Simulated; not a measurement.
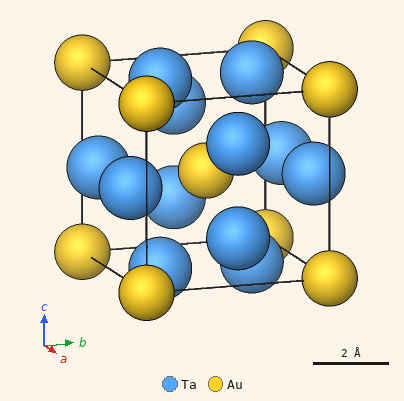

Structure drawing (spheres-only), viewed slightly off an axis. The frame is the simulation cell; atoms at its boundary are shown with their periodic copies.

Electronic-structure method: DFT, PAW plane waves, PBE. Parameters: a 420 eV plane-wave basis, Brillouin-zone sampling on a 7×7×7 mesh, Fermi-Dirac smearing of 0.1 eV, no spin polarisation.

### What are the atomic charges by Bader's partition?

Ta +0.55 e; Au -1.64 e.

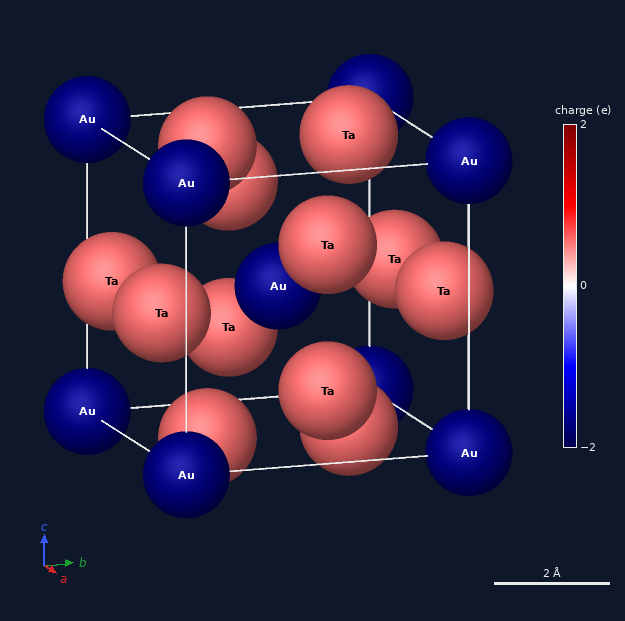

The atoms coloured by those charges.

It derives from a structure as deposited in the Crystallography Open Database, scaled to 99.9 % of the listed volume. The atoms were relaxed in a fixed cell with DFT, PAW plane waves, PBE.

Time and hardware: the run behind this (8 atoms in its input) took 56 s of wall time on 2 threads of Arm Neoverse V1. The host was shared, and the program was a development build.
